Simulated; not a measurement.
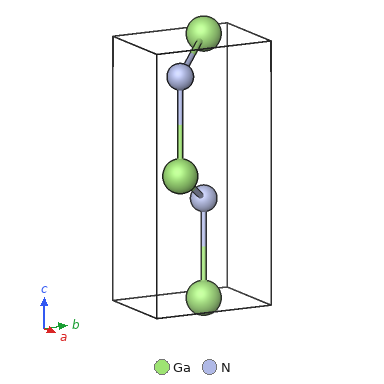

System: a slab cut from GaN (slab content Ga₈N₈), space group P6_3mc (No. 186). The picture shows the bulk cell.

Starting cell:
```yaml
crystal:
  lattice:
    - [3.18258, 0.00000, 0.00000]
    - [-1.59129, 2.75619, 0.00000]
    - [0.00000, 0.00000, 5.18543]
  atoms:
    - { symbol: Ga, position: [0.33333, 0.66667, 0.99919] }
    - { symbol: Ga, position: [0.66667, 0.33333, 0.49919] }
    - { symbol: N, position: [0.33333, 0.66667, 0.37581] }
    - { symbol: N, position: [0.66667, 0.33333, 0.87581] }
```

Calculation: spacing and rumpling of the atomic planes of a slab cut from the relaxed bulk cell along the Miller plane (conventional indices), bottom to top, after all atoms relax, plane waves with PAW datasets, Γ-centred k mesh. Level: PBEsol, no spin polarisation.

- space group in which the indices count: 186
- Miller index h: 1
- Miller index k: 0
- Miller index l: 0
- top plane: GaN
- bottom plane: GaN
- planes: 8
- surface cell: (1, 1)
- slab thickness as cut: 9.19 Å
- vacuum: 15 Å
- surface area: 16.5 Å²
- surface a: 3.183 Å
- surface b: 5.185 Å
- surface angle: 90 °
- slab atoms: 16
- wave cutoff: 420 eV
- k mesh: 8×5×1
- occupations: Gaussian
- smearing width: 0.05 eV
- boundary: dipole corrected

Predict the spacing change of each pair of planes. The cases: 1–2; 2–3; 3–4; 4–5; 5–6; 6–7; 7–8.

The least value, −0.207 Å, is that of 1–2 and 7–8, and the largest, 0.081 Å, that of 2–3 and 6–7.

| pair of planes | spacing change (Å) | spacing to next (Å) |
| --- | --- | --- |
| 1–2 | −0.207 | 0.712 |
| 2–3 | 0.081 | 1.918 |
| 3–4 | −0.036 | 0.883 |
| 4–5 | 0.025 | 1.863 |
| 5–6 | −0.036 | 0.883 |
| 6–7 | 0.081 | 1.918 |
| 7–8 | −0.207 | 0.712 |

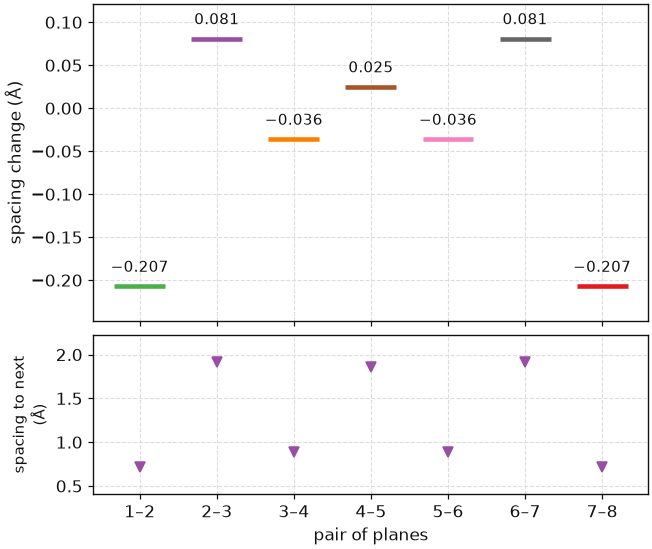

Keep in mind: a crossing between the sampled k points may be missed; odd k mesh can miss points on the zone edge; xc potential rough in thin density.

Wall time of the runs, where recorded: PBEsol cell relaxation (4 atoms), 16 s on 4 threads of Intel Xeon Platinum 8259CL (Skylake/Cascade Lake); PBEsol single point (16 atoms), 47 s on 2 threads of Arm Neoverse V1; PBEsol relaxation (16 atoms), 4.5 min on 2 threads of Arm Neoverse V1. Launch command of the longest: `dft run input.yaml --threads 2 --pin off --max-ram 5120MiB --backend cpu --events-out ev --progress --plain --runs-dir out`. The times give a sense of scale, and aren't a controlled comparison. The hosts were shared with other jobs. The program was a development build.
